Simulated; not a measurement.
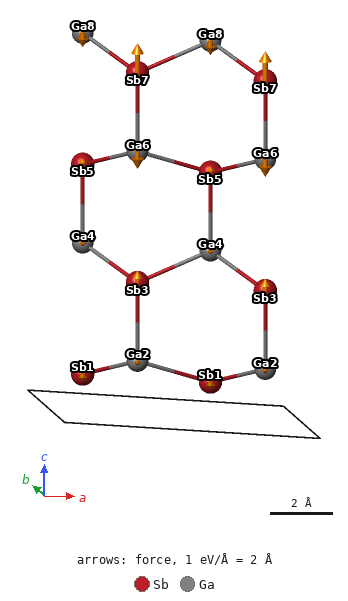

Starting geometry of a slab of composition GaSb (cut from the P6_3mc phase) with the computed forces as orange arrows. Style: ball-and-stick. Shown: the 2 × 1 repeat of the cell, outlined in the plane, without the vacuum, slightly off an axis.

Case: (0 0 1) slab, atoms relaxed. The slab is the (0 0 1) face of GaSb.

These are results of an electronic-structure code, DFT PBEsol, scalar-relativistic, plane waves, PAW, not measurements. (plane-wave cutoff 420 eV; k-point mesh 9 × 9 × 1; occupations gaussian; smearing width 0.1 eV; no spin polarisation; dipole correction; atoms relaxed in a fixed cell; force threshold 0.02 eV/Å; at most 60 steps)

### Is this structure relaxed? If not, where do the atoms go?

It isn't relaxed: the largest force vector, on Sb7, is 0.50 eV/Å. The final displacements follow the starting forces only in part (cosine between the two patterns 0.75). After 4 geometry steps the energy has fallen by 28.8 meV per cell of the calculation. Largest force component: 0.5 eV/Å at the start, 0.003 eV/Å at the end. The atom that moves furthest relative to the layer's centre is Sb7 (0.077 Å along the normal (+c)). By element the largest moves are Sb 0.077 Å, Ga 0.031 Å. The lattice vectors keep their values. Some distances before and after: Ga6–Sb7 2.655 → 2.734 Å, Ga2–Sb3 2.655 → 2.702 Å, Sb7–Ga8 2.642 → 2.614 Å, Ga4–Sb5 2.655 → 2.680 Å.

Cost: the PBEsol relaxation behind this (8 atoms in its input) took 2.3 min (wall time) on one thread of Intel Xeon Platinum 8488C (Sapphire Rapids), with a peak memory of 0.76 GiB. Launch command: `dft run input.yaml --threads 1 --pin off --max-ram 2560MiB --backend cpu --events-out ev --progress --plain --runs-dir out`. The host was shared, so the time is rough. The program was a development build.
